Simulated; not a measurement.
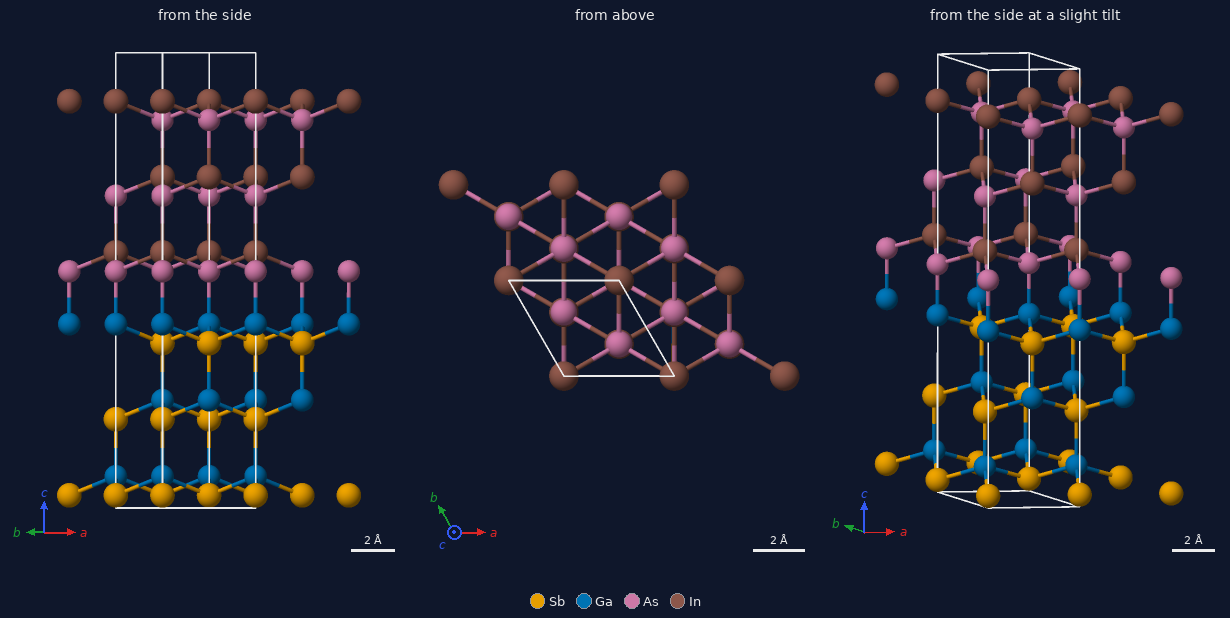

A ball-and-stick picture of a periodic stack of two materials, seen from the side, from above and from the side at a slight tilt; the box is the simulation cell in a reduced setting, and 2×2 cells are drawn in the plane (a layer on the cell's face shows at both ends).

Question: What is joined to what, and on which faces?

Answer: GaSb (1 1 1) (F-43m, 6 atoms) and InAs (1 1 1) (F-43m, 6 atoms).

Question: Give the in-plane cell and the period of the stack.

Answer: The in-plane vectors are 4.39 and 4.39 Å long, those of GaSb, to which InAs is strained; the stack repeats after 21.5 Å.

The atoms and the stacking vector were relaxed with the program, DFT PBE, scalar-relativistic, plane waves, PAW, the in-plane cell held. The two parents, named as they started, are listed structures, not always the stable forms, and thin layers can change their stacking on relaxation.

Time and hardware: the PBE cell relaxation behind this (12 atoms in its input) took 42 min of wall time on one thread of Intel Xeon at 2.5 GHz (Skylake/Cascade Lake), with a peak memory of 1.6 GiB. The host was shared with other jobs. The program was a development build.
